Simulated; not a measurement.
# In16TeO23 (cell with a defect): what the fields show

The calculation's input:

```
crystal:
  lattice:
    - [-5.5752353414, -3.2188636251, 4.9190313793]
    - [5.5752353414, -3.2188636251, 4.9190313793]
    - [0.0, 6.4377272503, 4.9190313793]
  atoms:
    - { symbol: In, position: [0.6427970986, 0.6427970986, 0.6427970986] }
    - { symbol: In, position: [0.1427970986, 0.1427970986, 0.6427970986] }
    - { symbol: In, position: [0.1427970986, 0.6427970986, 0.1427970986] }
    - { symbol: In, position: [0.6427970986, 0.1427970986, 0.1427970986] }
    - { symbol: In, position: [0.8572029014, 0.8572029014, 0.8572029014] }
    - { symbol: In, position: [0.3572029014, 0.3572029014, 0.8572029014] }
    - { symbol: In, position: [0.3572029014, 0.8572029014, 0.3572029014] }
    - { symbol: In, position: [0.8572029014, 0.3572029014, 0.3572029014] }
    - { symbol: In, position: [0.3572029014, 0.3572029014, 0.3572029014] }
    - { symbol: In, position: [0.8572029014, 0.8572029014, 0.3572029014] }
    - { symbol: In, position: [0.8572029014, 0.3572029014, 0.8572029014] }
    - { symbol: In, position: [0.3572029014, 0.8572029014, 0.8572029014] }
    - { symbol: In, position: [0.1427970986, 0.1427970986, 0.1427970986] }
    - { symbol: In, position: [0.6427970986, 0.6427970986, 0.1427970986] }
    - { symbol: In, position: [0.6427970986, 0.1427970986, 0.6427970986] }
    - { symbol: In, position: [0.1427970986, 0.6427970986, 0.6427970986] }
    - { symbol: Te, position: [0.6017163991, 0.25, 0.3982836009] }
    - { symbol: O, position: [0.1017163991, 0.75, 0.3982836009] }
    - { symbol: O, position: [0.1017163991, 0.25, 0.8982836009] }
    - { symbol: O, position: [0.6017163991, 0.75, 0.8982836009] }
    - { symbol: O, position: [0.25, 0.3982836009, 0.6017163991] }
    - { symbol: O, position: [0.75, 0.8982836009, 0.6017163991] }
    - { symbol: O, position: [0.75, 0.3982836009, 0.1017163991] }
    - { symbol: O, position: [0.25, 0.8982836009, 0.1017163991] }
    - { symbol: O, position: [0.3982836009, 0.6017163991, 0.25] }
    - { symbol: O, position: [0.8982836009, 0.1017163991, 0.25] }
    - { symbol: O, position: [0.8982836009, 0.6017163991, 0.75] }
    - { symbol: O, position: [0.3982836009, 0.1017163991, 0.75] }
    - { symbol: O, position: [0.3982836009, 0.75, 0.6017163991] }
    - { symbol: O, position: [0.8982836009, 0.25, 0.6017163991] }
    - { symbol: O, position: [0.8982836009, 0.75, 0.1017163991] }
    - { symbol: O, position: [0.3982836009, 0.25, 0.1017163991] }
    - { symbol: O, position: [0.6017163991, 0.3982836009, 0.75] }
    - { symbol: O, position: [0.1017163991, 0.8982836009, 0.75] }
    - { symbol: O, position: [0.1017163991, 0.3982836009, 0.25] }
    - { symbol: O, position: [0.6017163991, 0.8982836009, 0.25] }
    - { symbol: O, position: [0.75, 0.6017163991, 0.3982836009] }
    - { symbol: O, position: [0.25, 0.1017163991, 0.3982836009] }
    - { symbol: O, position: [0.25, 0.6017163991, 0.8982836009] }
    - { symbol: O, position: [0.75, 0.1017163991, 0.8982836009] }
  host:
    lattice:
      - [2.7876176707, 1.6094318126, 4.9190313793]
      - [-2.7876176707, 1.6094318126, 4.9190313793]
      - [0.0, -3.2188636251, 4.9190313793]
    atoms:
      - { symbol: In, position: [0.6427970986, 0.6427970986, 0.6427970986] }
      - { symbol: In, position: [0.8572029014, 0.8572029014, 0.8572029014] }
      - { symbol: In, position: [0.3572029014, 0.3572029014, 0.3572029014] }
      - { symbol: In, position: [0.1427970986, 0.1427970986, 0.1427970986] }
      - { symbol: O, position: [0.0465672019, 0.75, 0.4534327981] }
      - { symbol: O, position: [0.75, 0.4534327981, 0.0465672019] }
      - { symbol: O, position: [0.4534327981, 0.0465672019, 0.75] }
      - { symbol: O, position: [0.9534327981, 0.25, 0.5465672019] }
      - { symbol: O, position: [0.5465672019, 0.9534327981, 0.25] }
      - { symbol: O, position: [0.25, 0.5465672019, 0.9534327981] }
basis:
  ecutwfc: 420
  xc_grid: 2
kpoints:
  mp_grid: { grid: [2, 2, 2], shift: [0.5, 0.5, 0.5] }
hamiltonian:
  xc: pbe
scf:
  occupations: { method: gaussian, width: 0.02 }
output:
  forces: true
  stress: false
  eigenvalues: true
  charged_corrections: { defect_position: [0.6017164, 0.25, 0.3982836] }
  write_density: true
  write_potential: true
  elf: true
  volumetric_format: npy
relax:
  adjacent_minimum: "off"
  f_tol: 0.03
  max_steps: 40
```

Command:

```sh
dft run input.yaml --threads 8 --pin off --max-ram 16384MiB --backend cpu --events-out ev --progress --plain --runs-dir out
```

The fields are those of the run's last geometry, not of the input's.

Method: DFT PBE, scalar-relativistic, plane waves, PAW.

Core electrons are frozen (PAW), and the valence fields are smoothed inside the atomic spheres.

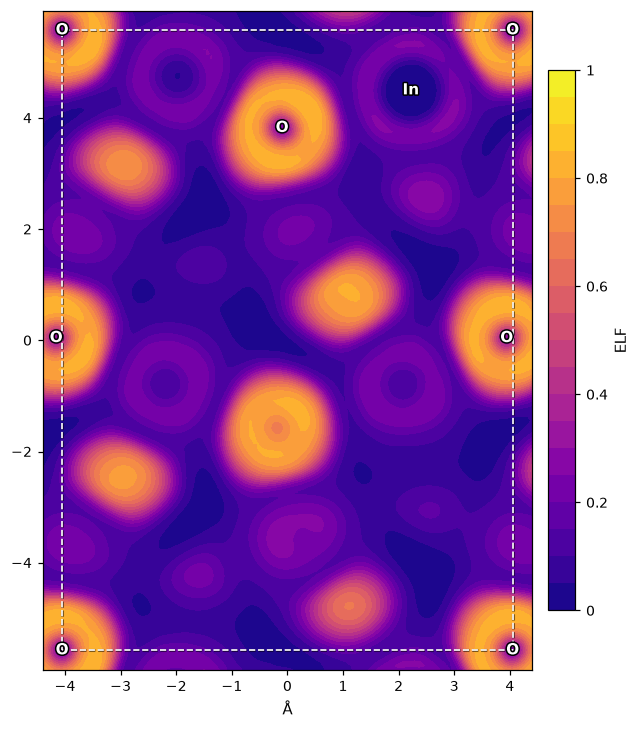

Figure 1. Electron localisation function on the (101) plane of the calculation cell.

Question: Interpret the plot.

Answer:
- The plane passes through In and O nuclei.
- Atoms just off the plane (In, 0.5 Å away and O, 0.4 Å away) can leave unmarked features too.
- In–O (2.13 Å): the ELF peaks at about 0.80 in the valence shell of O, 0.6 Å from its nucleus, and is about 0.15 at the midpoint: no localised pair shows between them.

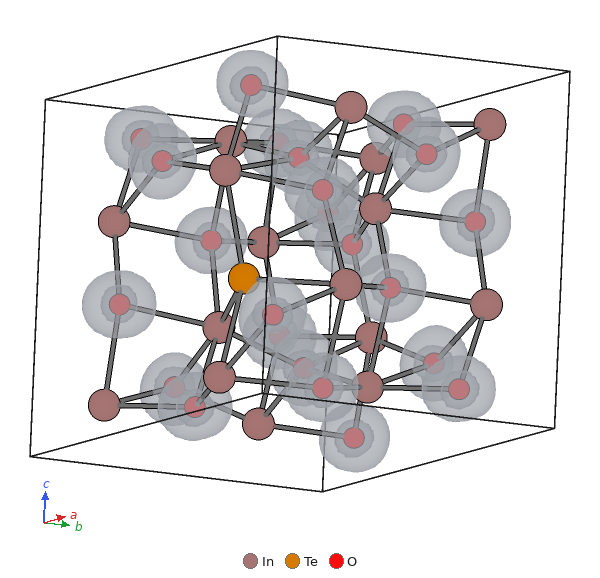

Figure 2. Isosurface of the electron localisation function at 0.75 (grey), seen at an oblique angle. Only the valence region is drawn (cores and ρ < 0.01 e/Å³ removed). Sticks mark near contacts.

Question: Describe the localisation domains.

Answer: At this value the surface marks out 23 regions wrapped around O (the valence shell of each), counted in one cell of 40 atoms. Any copies at cell faces, edges or corners count once. Along the contacts the grid gives the following. In–O (2.06 Å): the ELF peaks at about 0.80 in the valence shell of O, 0.6 Å from its nucleus, and is about 0.20 at the midpoint: no shared electron pair shows on this line. In–Te (2.53 Å): the ELF is about 0.55 at the midpoint.

Question: Does the calculation make it a metal, or give it a gap?

Answer: It is gapped, with a Kohn–Sham gap of 1.6 eV on the k-point mesh, an upper bound to the gap of this method.

The PBE relaxation behind this (40 atoms in its input) took 2.2 min (wall time) on 8 threads of Arm Neoverse V1, with a peak memory of 2 GiB. The machine was shared, and the program was a development build.
